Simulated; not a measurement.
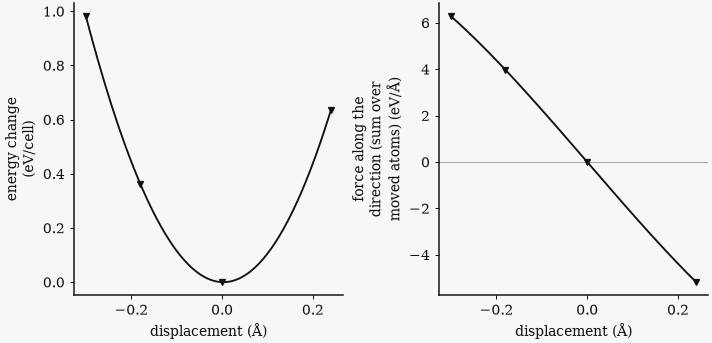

The picture above shows the energy change and force along the direction (sum over moved atoms) against displacement for WS₂, space group P6_3/mmc (No. 194).

Starting cell:
```yaml
crystal:
  lattice:
    - [3.11473, 0.00000, 0.00000]
    - [-1.55736, 2.69743, 0.00000]
    - [0.00000, 0.00000, 11.77225]
  atoms:
    - { symbol: W, position: [0.33333, 0.66667, 0.25000] }
    - { symbol: W, position: [0.66667, 0.33333, 0.75000] }
    - { symbol: S, position: [0.33333, 0.66667, 0.61645] }
    - { symbol: S, position: [0.66667, 0.33333, 0.11645] }
    - { symbol: S, position: [0.33333, 0.66667, 0.88355] }
    - { symbol: S, position: [0.66667, 0.33333, 0.38355] }
```

How it was computed, with an electronic-structure code: one atom of a crystal moved along a line, all else fixed, by plane-wave density functional theory with PAW datasets, free energies less that of the undisturbed cell; scalar-relativistic. Level: PBEsol with D3(BJ), no spin polarisation.

- wave cutoff: 420 eV
- k mesh: 12×12×4
- occupations: Gaussian
- smearing width: 0.05 eV
- k shift: (0, 0, 0) (mesh steps)
- start: relaxed
- moved atom: 1
- direction: (1, 0, 0) (Cartesian unit vector)

> Is the starting structure at a minimum along this coordinate?

Yes: the energy rises on both sides of the starting structure, which is therefore a minimum along this path.

> Read off the course of the force along the direction (sum over moved atoms).

It falls from 6.3 eV/Å at displacement −0.30 Å to −5.2 eV/Å at 0.24 Å, and changes sign near 0.00 Å.

The computed values:

```
displacement (Å)  energy change (eV/cell)  force along the direction (sum over moved atoms) (eV/Å)
           -0.30                   0.9818                                                      6.3
           -0.18                   0.3622                                                      4.0
            0.00                   0.0000                                                      0.0
            0.24                   0.6372                                                     -5.2
```

Timing: 4 of the runs behind this (PBEsol+D3(BJ) single point; inputs of 6 atoms) needed 11 to 48 s of wall time each, on one thread of Intel Xeon Platinum 8259CL (Skylake/Cascade Lake). Launch command: `dft run input.yaml --threads 1 --pin off --max-ram 2560MiB --backend cpu --events-out ev --progress --plain --runs-dir out`. The hosts were shared, so the times are rough. The program was a development build.
